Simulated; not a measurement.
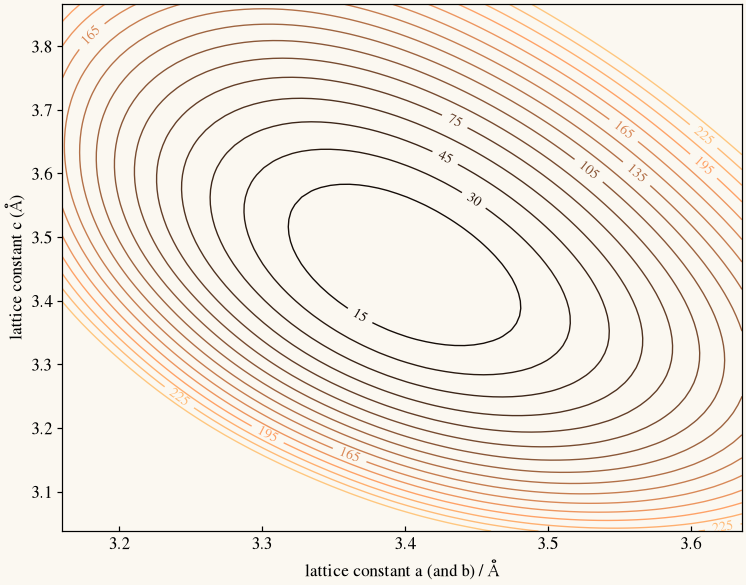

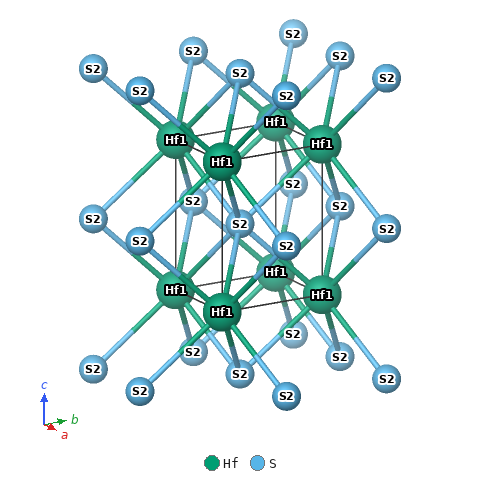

Energy landscape of HfS (P-6m2, No. 187; 2 atoms in the cell). The energy is mapped over the lattice constants a and c of the conventional cell. The first coordinate is: lattice constant a (and b); the second: lattice constant c. Nothing is relaxed (symmetry fixes all fractional coordinates). The scan uses a 7 × 7 grid. Points are written as (first, second). Energies: meV/atom, counted from the lowest grid point. Method: DFT PBE, scalar-relativistic, plane waves, PAW. Settings: cutoff 420 eV, k-mesh 15×15×14 in the order of the run's cell vectors, gaussian smearing 0.15 eV, no spin polarisation.

Drawn: contour lines labelled in meV/atom (none above 240). Between grid points the surface is interpolated. The second picture is the structure at the lowest point

### Describe this landscape.

The lowest grid point is at (3.398 Å, 3.452 Å). No other kind of well shows on this grid. The highest grid point, (3.160 Å, 3.038 Å), lies 806 meV/atom above the lowest. Round the minimum the valley is somewhat tilted: raising lattice constant a (and b) shifts the best value of lattice constant c downwards (coupling k₁₂/√(k₁₁k₂₂) about 0.5).

The values on the grid:

```tsv
lattice constant c ↓, lattice constant a (and b) →	3.160	3.239	3.319	3.398	3.477	3.557	3.636
3.866	208	151	141	169	229	316	425
3.728	160	88	64	81	131	209	311
3.590	156	64	21	22	58	124	215
3.452	204	86	20	0	18	69	147
3.314	318	166	72	26	23	55	116
3.176	512	321	191	116	87	97	140
3.038	806	569	399	290	231	216	237
```

The input of one point:

```yaml
crystal:
  lattice:
    - [3.3980167176, 0.0, 0.0]
    - [-1.6990083588, 2.9427687999, 0.0]
    - [0.0, 0.0, 3.451989144]
  atoms:
    - { symbol: Hf, position: [0.0, 0.0, 0.0] }
    - { symbol: S, position: [0.6666666667, 0.3333333333, 0.5] }
basis:
  ecutwfc: 420
kpoints:
  mp_grid: { grid: [15, 15, 14] }
hamiltonian:
  xc: pbe
  pseudopotentials: { kind: paw, paw: { folder: soft_1 } }
scf:
  occupations: { method: gaussian, width: 0.15 }
output:
  forces: true
  stress: true
  eigenvalues: true
```

Each point was launched as `dft run input.yaml --threads 1 --pin off --max-ram 2048MiB --backend cpu --events-out ev --progress --plain --runs-dir out`. Time for the 49 points that were run: 23 min on 1 thread of Arm Neoverse N1, on a shared host.
